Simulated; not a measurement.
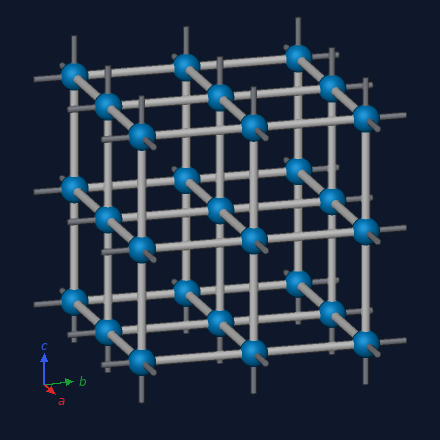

The picture shows a finite piece of the underlying net of a crystal structure, nodes on the atoms' positions. Nodes are coloured by topological kind. Short stubs are edges that leave the cut-out.

**Classify the net: periodicity, connectivity, name.**

A uninodal 6-connected, three-periodic net. It is the pcu net, known from NaCl, ReO3 and the B-X framework of perovskite.

**Give point symbol and coordination sequence.**

4^12.6^3, sequence 6, 18, 38, 66, 102, 146.

Where the net comes from. HoS (space group Fm-3m, No. 225): the end point of a relaxation with the program, DFT, r2SCAN, all-electron LAPW, scalar-relativistic. Bonds are taken as Ho–S below 3.1 Å. Simplification: prune 0- and 1-connected atoms, fold 2-connected ones into links. Ho and S are 6-connected nodes.

Run time: the run behind this (2 atoms in its input) took 6.6 min (wall time) on one thread (processor not recorded). The program was a development build.
